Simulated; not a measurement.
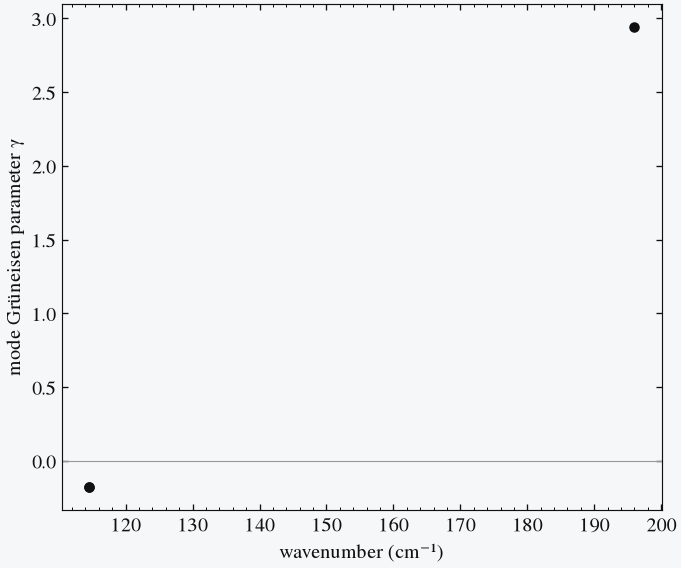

Figure. Mode Grüneisen parameters against frequency for Ti, space group P6_3/mmc (No. 194).

They run from −0.18 to 2.94; 2 of the 3 modes have negative values and soften under compression.

Calculation: mode Grüneisen parameters, minus d ln(frequency) over d ln(volume), from cells at 0.98 and 1.02 times the rest volume with shape and atoms relaxed, modes matched by rank; plane waves with PAW datasets, Γ-centred k mesh. Level: PBE, no spin polarisation.

- wave cutoff: 420 eV
- k mesh: 18×18×10
- occupations: Fermi–Dirac
- smearing width: 0.15 eV
- phonon method: linear response
- q mesh: 1×1×1

Starting cell:
```xyz
2
Lattice="2.9405 0.0000 0.0000 -1.4703 2.5466 0.0000 0.0000 0.0000 4.6640" Properties=species:S:1:pos:R:3 pbc="T T T"
Ti    0.0000    1.6977    1.1660
Ti    1.4703    0.8489    3.4980
```

Note: metal sensitive to the k mesh.

One of the inputs:
```
crystal:
  lattice:
    - [2.9405230145, 0.0, 0.0]
    - [-1.4702615073, 2.546567631, 0.0]
    - [0.0, 0.0, 4.6640096419]
  atoms:
    - { symbol: Ti, position: [0.3333333333, 0.6666666667, 0.25] }
    - { symbol: Ti, position: [0.6666666667, 0.3333333333, 0.75] }
basis:
  ecutwfc: 420
kpoints:
  mp_grid: { grid: [18, 18, 10] }
hamiltonian:
  xc: pbe
scf:
  occupations: { method: fermi_dirac, width: 0.15 }
output:
  eigenvalues: true
phonons:
  method: dfpt
  eigenvectors: true
```

Run as:
```bash
dft run input.yaml --threads 1 --pin off --max-ram 3072MiB --backend cpu --events-out ev --progress --plain --runs-dir out
```

Wall time of the runs: PBE fixed-volume relaxation (2 runs, 2 atoms), 16 to 20 s each; PBE cell relaxation (2 atoms), 38 s; PBE phonon run (3 runs), 58 to 64 s each. They ran on one thread of Intel Xeon Platinum 8375C (Ice Lake). This isn't a like-for-like benchmark. The hosts were shared with other jobs. The program was a development build.
